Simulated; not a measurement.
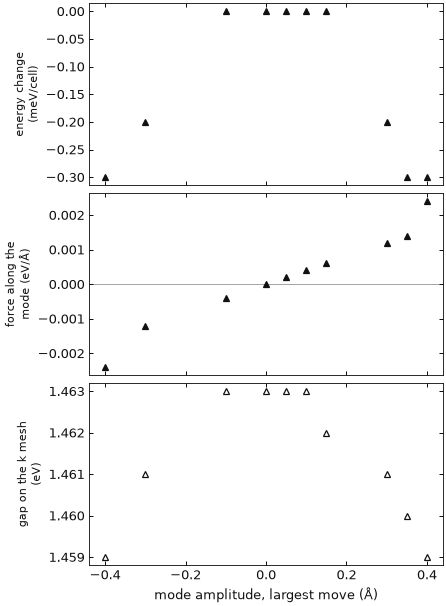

Plotted: energy change, force along the mode and gap on the k mesh against mode amplitude for SnSe, space group P4/nmm (No. 129).

Structure:
```
CELL_PARAMETERS angstrom
4.18990 0.00000 0.00000
0.00000 4.18990 0.00000
0.00000 0.00000 21.95925
ATOMIC_POSITIONS crystal
Sn 0.50000 0.00000 0.18908
Sn 0.50000 0.00000 0.68908
Sn 0.00000 0.50000 0.31092
Sn 0.00000 0.50000 0.81092
Se 0.50000 0.00000 0.31089
Se 0.50000 0.00000 0.81089
Se 0.00000 0.50000 0.18911
Se 0.00000 0.50000 0.68911
```

Displacement pattern for amplitude 1 (x, y, z for each atom, in the order of the cell):
```tsv
atom	x	y	z
Sn1	0.00	0.00	1.00
Sn2	0.00	0.00	-1.00
Sn3	0.00	0.00	1.00
Sn4	0.00	0.00	-1.00
Se5	0.00	0.00	1.00
Se6	0.00	0.00	-1.00
Se7	0.00	0.00	1.00
Se8	0.00	0.00	-1.00
```

Calculation: a normal mode of the cell frozen into a crystal at growing amplitude, by plane-wave density functional theory with PAW datasets, free energies less that of the undisturbed cell; scalar-relativistic. Level: LDA, no spin polarisation.

```csv
setting,value
wave cutoff,420 eV
k mesh,6×6×2
occupations,Gaussian
smearing width,0.05 eV
k shift,"(0, 0, 0) (mesh steps)"
start,relaxed
```

The points at mode amplitude −0.3, −0.1, 0.2 and 0.4 follow from computed ones by symmetry.

The points at mode amplitude −0.20 Å, 0.20 Å and 0.25 Å are left out of the plot. What values does the calculation give there?

| mode amplitude, largest move (Å) | energy change (meV/cell) | force along the mode (eV/Å) | gap on the k mesh (eV) |
| --- | --- | --- | --- |
| −0.20 | −0.1 | −0.0006 | 1.462 |
| 0.20 | −0.1 | 0.0006 | 1.462 |
| 0.25 | −0.1 | 0.0014 | 1.461 |

Cost: 9 of the runs behind this (LDA single point; inputs of 8 atoms) took 17 to 22 s of wall time each (median 18 s), on 2 threads of Intel Xeon at 2.7 GHz. Launch command: `dft run input.yaml --threads 2 --pin off --max-ram 5120MiB --backend cpu --events-out ev --progress --plain --runs-dir out`. The hosts were shared, and the program was a development build.
